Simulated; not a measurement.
System: ZnAg, space group Pm-3m (No. 221).

Structure:
```xyz
2
Lattice="3.1560 0.0000 0.0000 0.0000 3.1560 0.0000 0.0000 0.0000 3.1560" Properties=species:S:1:pos:R:3 pbc="T T T"
Zn    1.5780    1.5780    1.5780
Ag    0.0000    0.0000    0.0000
```

Calculation: all atoms of one element of a crystal moved along a line, all else fixed, by plane-wave density functional theory with PAW datasets, free energies less that of the undisturbed cell, pressure positive in compression; scalar-relativistic. Level: r2SCAN, no spin polarisation.

wave cutoff 500 eV; k mesh 16×16×16; occupations Gaussian; smearing width 0.15 eV; k shift (0, 0, 0) (mesh steps); start as given; moved element Ag; direction (−0.5774, −0.5774, −0.5774) (Cartesian unit vector).

The points at displacement −0.075, −0.025, 0.05 and 0.1 follow from computed ones by symmetry.

What does the calculation give for the energy change, force along the direction (sum over moved atoms) and pressure against displacement? The displacement takes the values −0.1000, −0.0750, −0.0500, −0.0250, 0.0000, 0.0125, 0.0250, 0.0375, 0.0500, 0.0625, 0.0750, 0.0875, 0.1000 Å.

The energy change is 0.0169 eV/cell at displacement −0.1000 Å and 0.0169 eV/cell at 0.1000 Å; the lowest computed point is at displacement 0.0000 Å (0.0000 eV/cell). The force along the direction (sum over moved atoms) falls from 0.3435 eV/Å at displacement −0.1000 Å to −0.3435 eV/Å at 0.1000 Å, and changes sign near 0.000 Å. The pressure goes from −1.111 GPa at displacement −0.1000 Å to −1.111 GPa at 0.1000 Å, not monotonically, with a low of −1.527 GPa at 0.0000 Å. The harmonic force constant k (E = k x²/2 near the start) is 3.34 eV/Å².

| displacement (Å) | energy change (eV/cell) | force along the direction (sum over moved atoms) (eV/Å) | pressure (GPa) |
| --- | --- | --- | --- |
| −0.1000 | 0.0169 | 0.3435 | −1.111 |
| −0.0750 | 0.0095 | 0.2544 | −1.294 |
| −0.0500 | 0.0042 | 0.1680 | −1.424 |
| −0.0250 | 0.0010 | 0.0837 | −1.501 |
| 0.0000 | 0.0000 | 0.0000 | −1.527 |
| 0.0125 | 0.0003 | −0.0417 | −1.521 |
| 0.0250 | 0.0010 | −0.0837 | −1.501 |
| 0.0375 | 0.0023 | −0.1257 | −1.469 |
| 0.0500 | 0.0042 | −0.1680 | −1.424 |
| 0.0625 | 0.0065 | −0.2110 | −1.365 |
| 0.0750 | 0.0095 | −0.2544 | −1.294 |
| 0.0875 | 0.0129 | −0.2984 | −1.209 |
| 0.1000 | 0.0169 | −0.3435 | −1.111 |

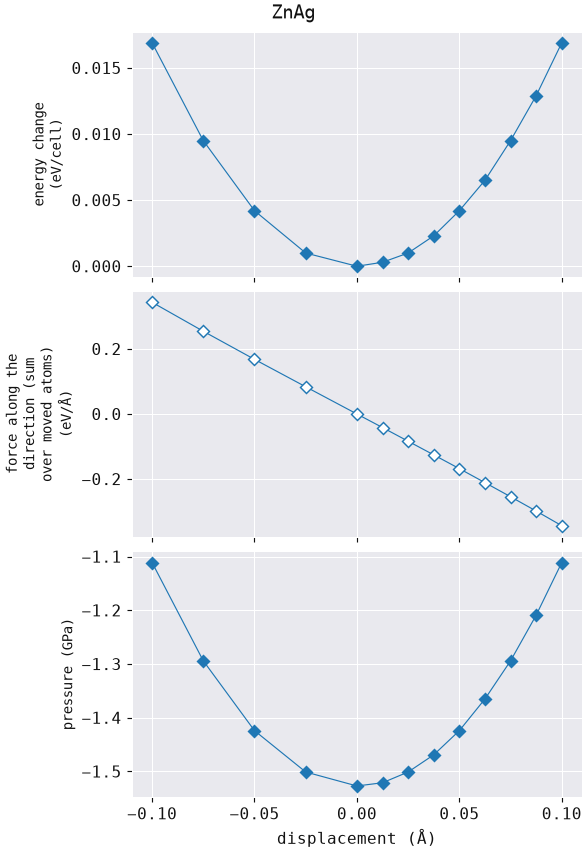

Keep in mind: reference crystal is not relaxed.

Cost: 9 of the runs behind this (r2SCAN single point; inputs of 2 atoms) took 14 to 70 s of wall time each (median 50 s), on one thread of Arm Neoverse V1 or Arm Neoverse V2. Launch command: `dft run input.yaml --threads 1 --pin off --max-ram 2560MiB --backend cpu --events-out ev --progress --plain --runs-dir out`. The hosts were shared with other jobs. The program was a development build.
